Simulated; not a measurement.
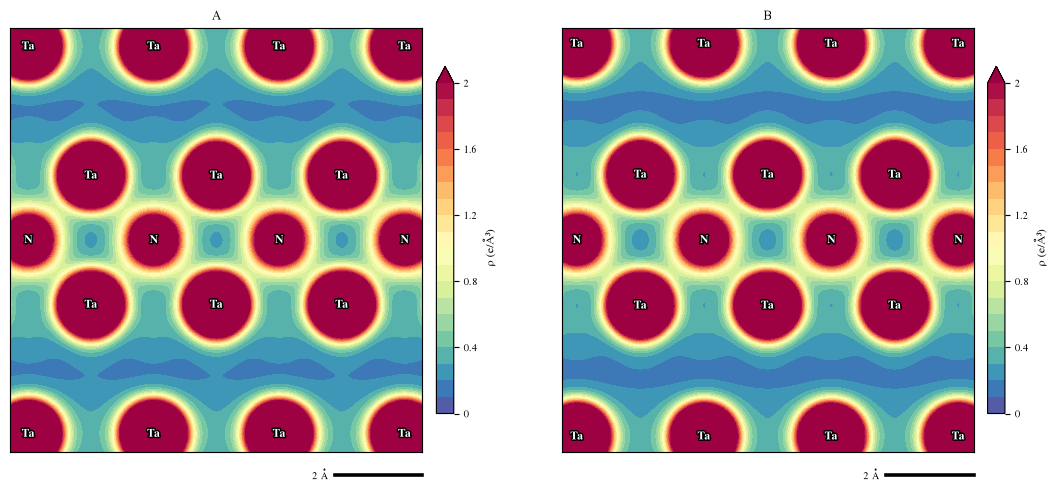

TaN. The valence charge density (pseudo) of two cells that differ in size, on the (110) plane of each (indices in the axes of the calculation cell), at one length scale and on one colour scale: B has 11.3 Å³ an atom and A 10.8.

All numbers below come from an electronic-structure code, DFT, PBE, plane-wave PAW, default files, scalar-relativistic.

The larger cell:

```
Ta N
1.0
     5.18500    0.00000    0.00000
    -2.59250    4.49034    0.00000
     0.00000    0.00000    2.90800
Ta N
3 3
Cartesian
  0.0000 0.0000 0.0000
  0.0000 2.9936 1.4540
  2.5925 1.4968 1.4540
  2.5925 0.0000 0.0000
  1.2962 2.2452 0.0000
  -1.2962 2.2452 0.0000
```

The smaller cell: a = 5.115 Å, b = 5.115 Å, c = 2.869 Å, α = 90.00°, β = 90.00°, γ = 120.00°.

What changes from the larger cell to the smaller?

Answer. From the larger cell to the smaller, Ta–Ta goes from 2.91 to 2.87 Å; Ta–N goes from 2.09 to 2.06 Å, and the density at its midpoint from 0.75 to 0.8 e/Å³; the pressure goes from 10 to 26 GPa.

Run times: of two timed runs behind this (inputs of 6 atoms), the shorter took 34 s of wall time and the longer 35 s, on one thread of Intel Xeon 6975P-C (Granite Rapids). The hosts were shared, so the times are rough. The program was a development build.
